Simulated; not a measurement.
Consider La$_{2}$Zr$_{2}$O$_{7}$.

Input

```
crystal:
  lattice:
    - [0.0, 5.393, 5.393]
    - [5.393, 0.0, 5.393]
    - [5.393, 5.393, 0.0]
  atoms:
    - { symbol: La, position: [0.125, 0.125, 0.125] }
    - { symbol: La, position: [0.625, 0.125, 0.125] }
    - { symbol: La, position: [0.125, 0.125, 0.625] }
    - { symbol: La, position: [0.125, 0.625, 0.125] }
    - { symbol: Zr, position: [0.625, 0.625, 0.625] }
    - { symbol: Zr, position: [0.125, 0.625, 0.625] }
    - { symbol: Zr, position: [0.625, 0.625, 0.125] }
    - { symbol: Zr, position: [0.625, 0.125, 0.625] }
    - { symbol: O, position: [0.705, 0.295, 0.295] }
    - { symbol: O, position: [0.545, 0.955, 0.545] }
    - { symbol: O, position: [0.295, 0.705, 0.705] }
    - { symbol: O, position: [0.955, 0.545, 0.955] }
    - { symbol: O, position: [0.295, 0.705, 0.295] }
    - { symbol: O, position: [0.545, 0.545, 0.955] }
    - { symbol: O, position: [0.705, 0.295, 0.705] }
    - { symbol: O, position: [0.955, 0.955, 0.545] }
    - { symbol: O, position: [0.545, 0.955, 0.955] }
    - { symbol: O, position: [0.295, 0.295, 0.705] }
    - { symbol: O, position: [0.955, 0.545, 0.545] }
    - { symbol: O, position: [0.705, 0.705, 0.295] }
    - { symbol: O, position: [0.0, 0.0, 0.0] }
    - { symbol: O, position: [0.25, 0.25, 0.25] }
kpoints:
  mp_grid: { grid: [4, 4, 4] }
scf:
  occupations: { method: fermi_dirac, width: 0.01 }
hamiltonian:
  xc: pbe
  pseudopotentials: { kind: paw }
output:
  forces: true
  stress: true
  populations: true
  efg:
    quadrupole_moments_barn: { La: 0.206, Zr: -0.176, O: -0.02558 }
    contact_densities: true
  write_density: true
  write_potential: true
  elf: true
  volumetric_format: npy
```

Command:

```sh
dft run input.yaml --threads 4 --pin off --max-ram 8192MiB --backend cpu --events-out ev --progress --plain --runs-dir out
```

Space group Fd-3m; not relaxed (largest force 0.3 eV/Å); computed pressure about 4 GPa in this cell.

All numbers below come from an electronic-structure code, DFT, PBE, plane-wave PAW, default files, scalar-relativistic.

### What will maps of the valence pseudo-density and electron localisation function show?

Zr–O (2.09 Å): the density is about 0.68 e/Å³ at the midpoint; the ELF peaks at about 0.85 in the valence shell of O, 0.6 Å from its nucleus, and drops to about 0.20 between the two atoms; no shared electron pair shows on this line.
La–O (2.34 Å): the density is about 0.54 e/Å³ at the midpoint; the ELF is about 0.30 at the midpoint; an ionic contact with no shared pair.
La–O (2.65 Å): ρ is about 0.28 e/Å³ halfway; the ELF is about 0.15 at the midpoint: an ionic contact with no shared pair.

### Does the calculation make it a metal, or give it a gap?

It is gapped, with a Kohn–Sham gap of 4.2 eV at the computed k-points (the band edges may lie off the mesh, which would make the gap smaller).

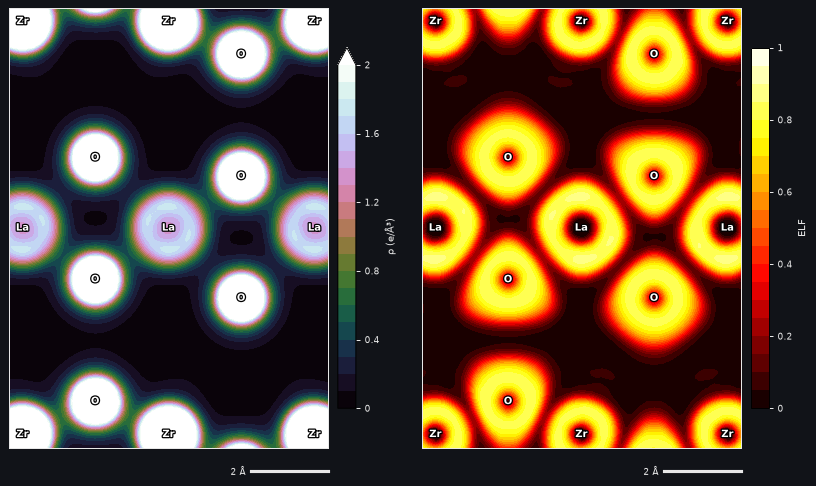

Computed valence pseudo-density and electron localisation function on the (011̄) plane of the calculation cell, in this order. 

In a PAW calculation such maps are meaningful between the atoms, not at the nuclei.

The run behind this (22 atoms in its input) needed 22 s of wall time on 4 threads of Arm Neoverse N1, with a peak memory of 1.3 GiB. The host was shared, so the time is rough. The program was a development build.
